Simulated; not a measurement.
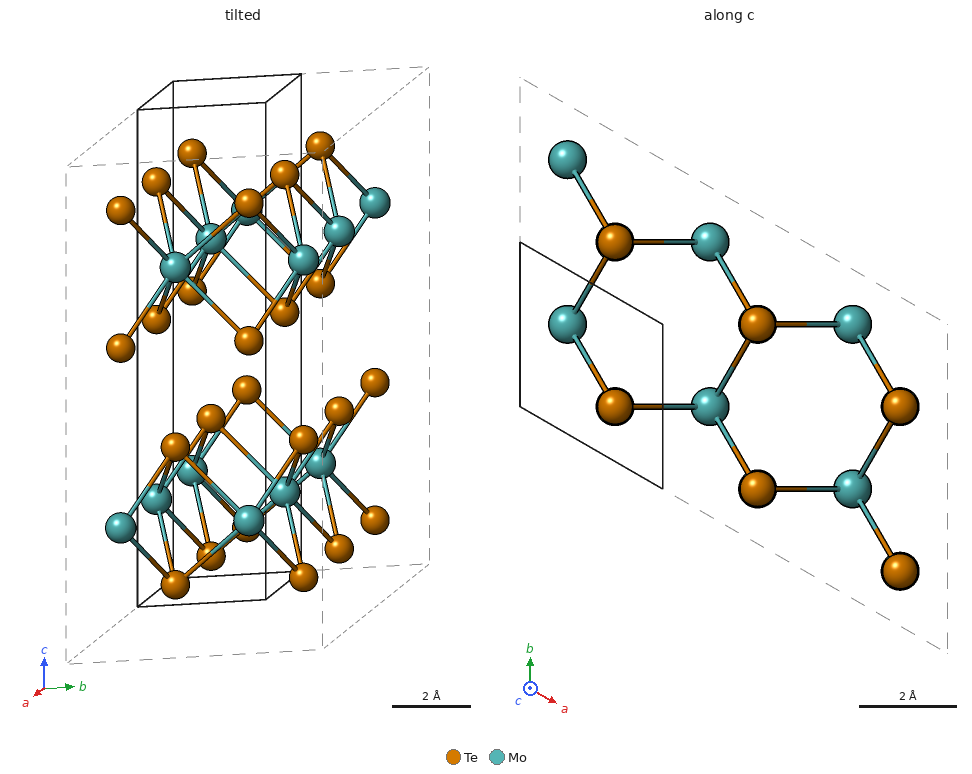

Crystal structure, ball-and-stick style, seen slightly off an axis and along the c axis. A 3×2×1 array of cells is drawn; the conventional unit cell has the solid edges.

Te₂Mo, space group P6_3/mmc (No. 194), a = 3.42 Å, b = 3.42 Å, c = 13.20 Å, α = 90.00°, β = 90.00°, γ = 120.00°.

Results below were computed with DFT PBE+D3(BJ), scalar-relativistic, plane waves, PAW; the settings were a 420 eV plane-wave basis, k-mesh 12×12×2, Gaussian smearing of 0.02 eV, no spin polarisation.

What does the calculation say: metal or gapped?

A semiconductor at this level, with a gap of 0.27 eV on the k-mesh (the true edges may lie between mesh points, so the gap can be somewhat smaller).

The model was built from a structure listed in the Materials Project. It was relaxed with the program, DFT PBE+D3(BJ), scalar-relativistic, plane waves, PAW under a constraint or pressure on the cell, so some stress remains.

At this level of theory the cell isn't at rest (compressed, at 5 GPa), so its distances can differ from those at equilibrium, the more so the softer the solid.

The run behind this (6 atoms in its input) needed 59 s (wall time) on one thread of Intel Xeon 6975P-C (Granite Rapids), with a peak memory of 0.56 GiB. Launch command: `dft run input.yaml --threads 1 --pin off --max-ram 2560MiB --backend cpu --events-out ev --progress --plain --runs-dir out`. The host was shared with other jobs. The program was a development build.
